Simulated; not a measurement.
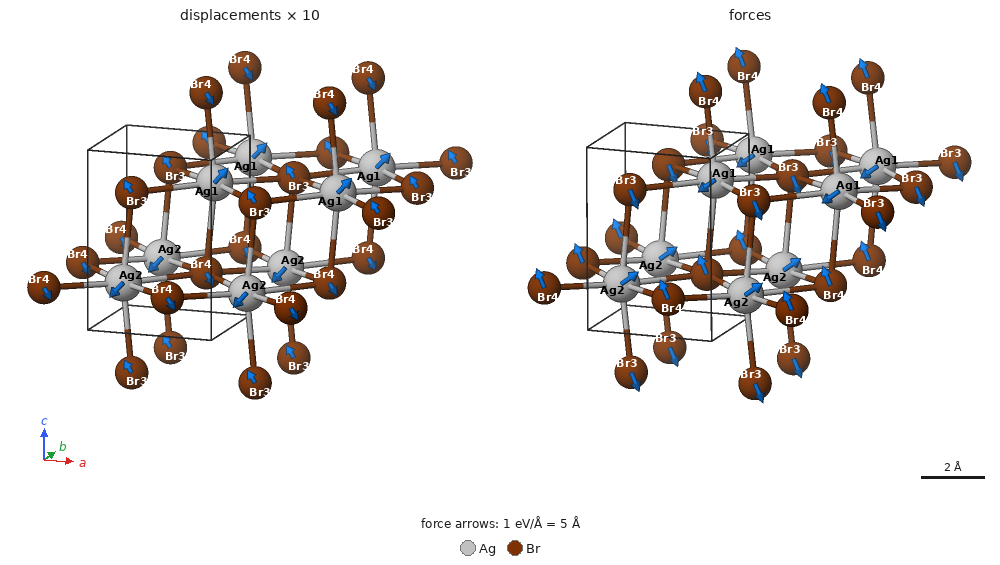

Left: a symmetric starting cell of AgBr, with blue arrows for the displacements applied to it (without the part that the change of the cell carries along). Right: the displaced structure with the computed forces. Besides, the cell is strained by +1.8 % along [2 0 −3], −0.1 % along [3 0 1], −0.5 % along b (volume +1.2 %). The picture is a ball-and-stick view of the cell of the calculation, repeated 2 × 2 × 1 with one cell outlined, seen slightly off an axis.

Method: DFT PBE, scalar-relativistic, plane waves, PAW. Settings: plane-wave cutoff 420 eV; k-point mesh 10 × 10 × 6; occupations gaussian; smearing width 0.05 eV; no spin polarisation.

Question: Describe the distortion and the response.

Answer: Atoms are displaced by up to 0.07 Å (root mean square over those that move 0.06 Å) relative to the cell: Ag1 0.07 Å roughly along [1 0 1], Br4 0.05 Å along [1 0 −1]. No relaxation follows. The starting cell wasn't computed here and needn't be at equilibrium, so pressure and forces aren't due to the change alone. Near-neighbour distances before and after: Ag–Br 2.963 → 3.015 to 3.091 Å, Ag–Br 2.884 → 2.831 Å, Ag–Br 2.915 → 2.869 Å. The space group stays P2_1/m (No. 11). The pressure is −0.2 GPa (not all of it need come from the change, since the unchanged cell can be under pressure at this level too). The principal stresses (compression positive) are −0.2 GPa along [3 0 1], −0.4 GPa along [2 0 −3], none along the third axis. The largest forces, 0.15 eV/Å, act on Ag1 and Ag2; on Ag1 it points along [−2 0 −1]. The forces point straight back along the displacements (cosine −0.97).

Run time: the PBE single point behind this (4 atoms in its input) took 50 s of wall time on one thread (processor not recorded). Command: `dft run input.yaml --threads 1 --pin off --max-ram 1331MiB --backend cpu --events-out ev --progress --plain --runs-dir out`. The program was a development build.
